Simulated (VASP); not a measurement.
# A series of single points on Hg

System: Hg (1 atom in the cell).
Method: Kohn-Sham DFT of a periodic cell, PBE, VASP PAW PBE potentials, recommended, no spin polarisation (VASP 6.6.1).

The 7 runs differ only in the geometry, by an even scaling of the cell at fixed fractional positions. The structure derives from a Materials Project entry.

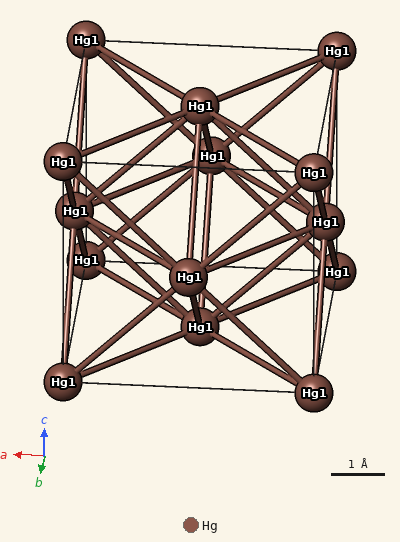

Figure 1. The structure of run 4 (ball-and-stick view of the cell 4 times as large as that of the calculation, set on its symmetry axes, seen at an oblique angle; atoms are numbered from 1 in the order of the input).

## INCAR of run 4
```
PREC = Accurate ; ENCUT = 520
EDIFF = 1E-7 ; ISMEAR = -1
SIGMA = 0.05 ; LREAL = False
LASPH = True ; NELM = 60
ALGO = Normal ; ISIF = 2
LWAVE = False ; LCHARG = True
GGA = PE ; LELF = True
LVHAR = True ; NBANDS = 12
```

## KPOINTS of run 4
```
Automatic mesh
0
Gamma
  10 10 10
```

## POSCAR of run 4
```
Hg
1.0
    0.0000000000      2.3919113801      2.3919113801
    2.3919113801      0.0000000000      2.3919113801
    2.3919113801      2.3919113801      0.0000000000
Hg
1
Direct
    0.0000000000      0.0000000000      0.0000000000
```

Command:
```bash
cat potpaw_PBE.64/Hg/POTCAR > POTCAR
mpirun -np 1 vasp_std > vasp.out
```

Lattice vectors (Å) and fractional positions of run 4:
```
   0.000000    2.391911    2.391911
   2.391911    0.000000    2.391911
   2.391911    2.391911    0.000000
Hg  0.000000  0.000000  0.000000
```

Run 2 has the same physical settings and fractional positions; its lattice vectors (Å) are:
```
   0.000000    2.359584    2.359584
   2.359584    0.000000    2.359584
   2.359584    2.359584    0.000000
```

## Results, with one run withheld

```csv
run,volume per atom (Å³),"free energy per atom, from the lowest run given (meV)",pressure (GPa)
1,25.727,25.00,1.61
2,26.275,?,?
3,26.822,15.61,1.11
4,27.369,11.62,1.06
5,27.917,7.68,1.08
6,28.464,3.71,1.06
7,29.012,0.00,0.94
```

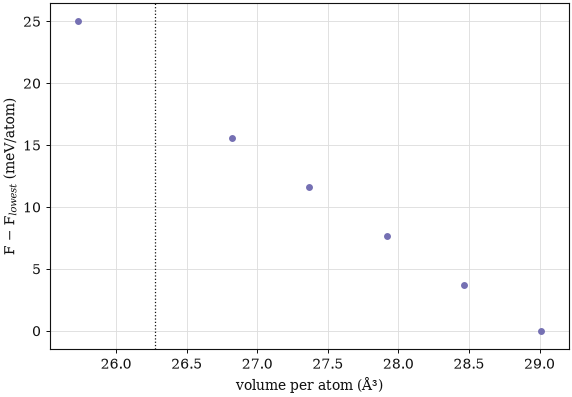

Figure 2. Free energy per atom of the runs given; the dotted line marks run 2.

Fit the runs given and predict run 2.

A cubic polynomial in V^(−2/3) (the Birch–Murnaghan form), fitted to the 6 runs given, misses them by at most 0.09 meV per atom. With x = V^(−2/3) − 0.10972 Å⁻², it reads F = 10.498 + 2715 x + 6736.6 x² + 5.3209e+06 x³ (meV per atom). At run 2 it gives 20.09 meV per atom, and the run itself gives 19.88. The slope of the fit gives a pressure −dF/dV of 1.36 GPa there, and the run prints 1.24 GPa. The two needn't agree exactly: the fit is approximate, and the printed stress carries an error of its own. The fit has no minimum inside this range.

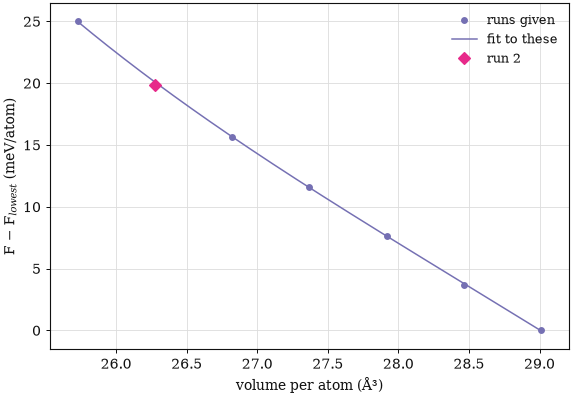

Figure 3. The fit and the withheld run.

## OSZICAR and lines of OUTCAR (run 2)
```
N       E                     dE             d eps       ncg     rms          rms(c)
DAV:   1     0.727700272625E+02    0.72770E+02   -0.64880E+03  1192   0.944E+02
DAV:   2     0.111382292330E+01   -0.71656E+02   -0.66948E+02  1252   0.225E+02
DAV:   3    -0.165869066647E+00   -0.12797E+01   -0.12790E+01  1340   0.333E+01
DAV:   4    -0.167096105031E+00   -0.12270E-02   -0.12270E-02  1292   0.110E+00
DAV:   5    -0.167097886799E+00   -0.17818E-05   -0.17818E-05  1372   0.397E-02    0.256E+00
DAV:   6    -0.146684348624E+00    0.20414E-01   -0.52526E-02  1316   0.258E+00    0.199E+00
DAV:   7    -0.145695523184E+00    0.98883E-03   -0.72866E-03  1352   0.834E-01    0.914E-01
DAV:   8    -0.145873187701E+00   -0.17766E-03   -0.84336E-04  1192   0.352E-01    0.353E-02
DAV:   9    -0.145899465819E+00   -0.26278E-04   -0.16227E-05  1324   0.373E-02    0.129E-02
DAV:  10    -0.145905073910E+00   -0.56081E-05   -0.64561E-06  1196   0.255E-02    0.861E-04
DAV:  11    -0.145904999789E+00    0.74121E-07   -0.33200E-08  1240   0.120E-03
   1 F= -.14590500E+00 E0= -.14420393E+00  d E =-.340215E-02
[... from OUTCAR:]
  free energy    TOTEN  =        -0.14590500 eV
  energy without entropy =       -0.14250285  energy(sigma->0) =       -0.14420393
 E-fermi :   1.7638     XC(G=0): -10.2781     alpha+bet : -5.9491
  free  energy   TOTEN  =        -0.1459049998 eV
  energy  without entropy=       -0.1425028543  energy(sigma->0) =       -0.14420393
```

Notes: Spin–orbit coupling is left out, which matters for Hg.

Wall-clock times: PBE equation of state (5 runs), 8.7 to 9.7 s each; PBE single point, 10 s. They ran on one MPI rank of AMD EPYC 9R45 (Zen 5). This isn't a like-for-like benchmark. The hosts were shared with other jobs, which can slow a run.
